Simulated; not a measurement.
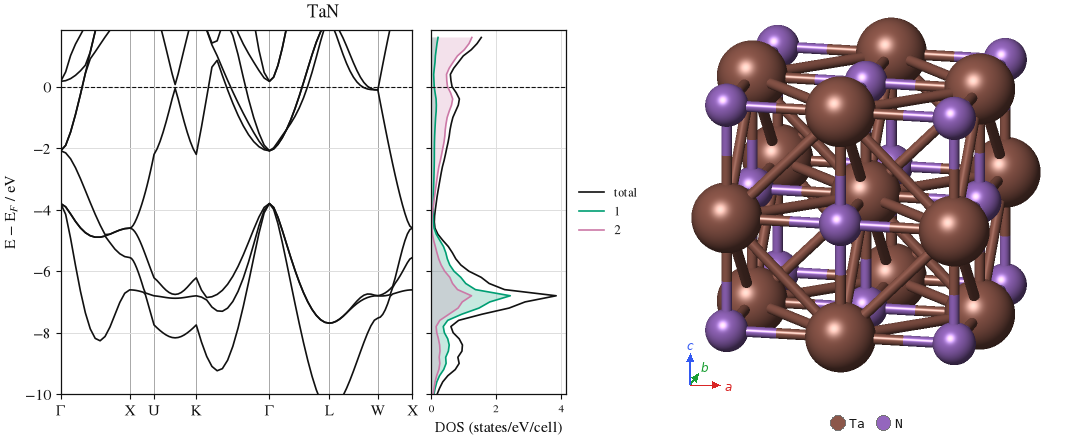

Band structure and density of states, beside the structure. Energies are counted from the Fermi level. The path runs straight from each named point to the next. The partial curves are projected on atomic shells.

The material is TaN, space group Fm-3m, 2 atoms in the cell; a = 3.08 Å, b = 3.08 Å, c = 3.08 Å, α = 60.00°, β = 60.00°, γ = 60.00°.

Computed with an electronic-structure code: DFT, PBE, all-electron LAPW, scalar-relativistic, no spin polarisation, 9×9×9 k mesh.

> The numbered curves are projections. Which is which? The candidates: N 2p, Ta 5d.

1 is N 2p; 2 is Ta 5d.

> Is there a gap at the Fermi level?

A metal: 3 bands cross the Fermi level along this path.

The cell is at 15 GPa in this functional. Spin-orbit coupling is left out, which matters for Ta.

The run behind this (2 atoms in its input) took 22 s of wall time on one thread of Arm Neoverse V1, with a peak memory of 0.34 GiB. The host was shared, and the program was a development build.
